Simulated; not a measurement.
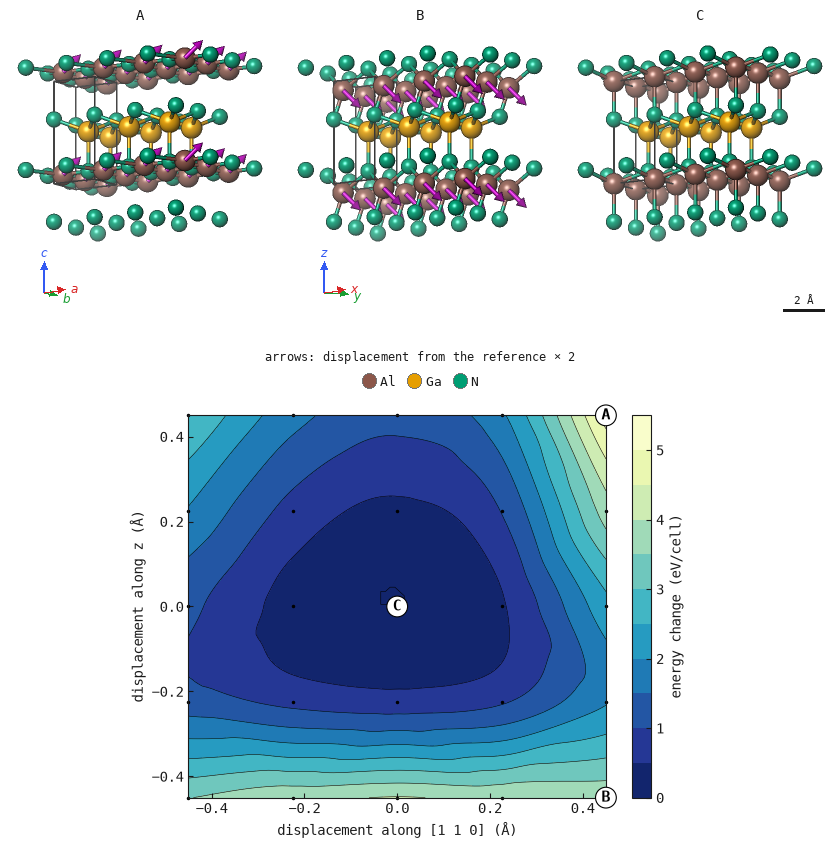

A scan of a crystal of AlGaN₂ (P3m1): the Al atom (one in each cell of 4 atoms) is moved over the plane of the Cartesian directions [1 1 0] and z, all else fixed. The map is interpolated between the computed points (dots). The lettered frames are marked on it. The picture is a ball-and-stick view of the cell of the calculation, repeated 3 × 2 × 1 with one cell outlined, seen nearly along the normal of the scanned plane. Purple arrows: displacements from the reference.

Method: DFT LDA, scalar-relativistic, plane waves, PAW. Set-up: plane-wave cutoff 420 eV; k-point mesh 12 × 12 × 6; occupations gaussian; smearing width 0.05 eV; no spin polarisation. Energies (free energies at the smearing named) are counted from the cell as listed in its source, which wasn't relaxed.

Question: What does the map show?

Answer: In pairs of (displacement along [1 1 0] (Å); displacement along z (Å)): the lowest computed point lies at (0.000, 0.000) (0.00 eV/cell), the highest at (0.450, 0.450) (5.21 eV/cell). The frames lie at A (0.450, 0.450): 5.21 eV/cell, B (0.450, −0.450): 3.85 eV/cell, C (0.000, 0.000): 0.00 eV/cell.

The computed points:

Rows: displacement along [1 1 0] (Å); columns: displacement along z (Å); values in eV/cell.

|  | −0.450 | −0.225 | 0.000 | 0.225 | 0.450 |
| --- | --- | --- | --- | --- | --- |
| −0.450 | 3.48 | 1.25 | 1.12 | 1.96 | 3.02 |
| −0.225 | 3.87 | 0.87 | 0.31 | 0.83 | 1.68 |
| 0.000 | 4.03 | 0.72 | 0.00 | 0.40 | 1.17 |
| 0.225 | 3.91 | 0.95 | 0.45 | 1.02 | 1.92 |
| 0.450 | 3.85 | 1.96 | 2.33 | 3.74 | 5.21 |

Timing: 25 of the runs behind this (LDA single point; inputs of 4 atoms) took 1.8 to 40 s of wall time each (median 26 s), on 1 to 2 threads of Intel Xeon 6975P-C (Granite Rapids) or Intel Xeon Platinum 8259CL (Skylake/Cascade Lake). Launch command of the longest: `dft run input.yaml --threads 1 --pin off --max-ram 2560MiB --backend cpu --events-out ev --progress --plain --runs-dir out`. The hosts were shared, and the program was a development build.
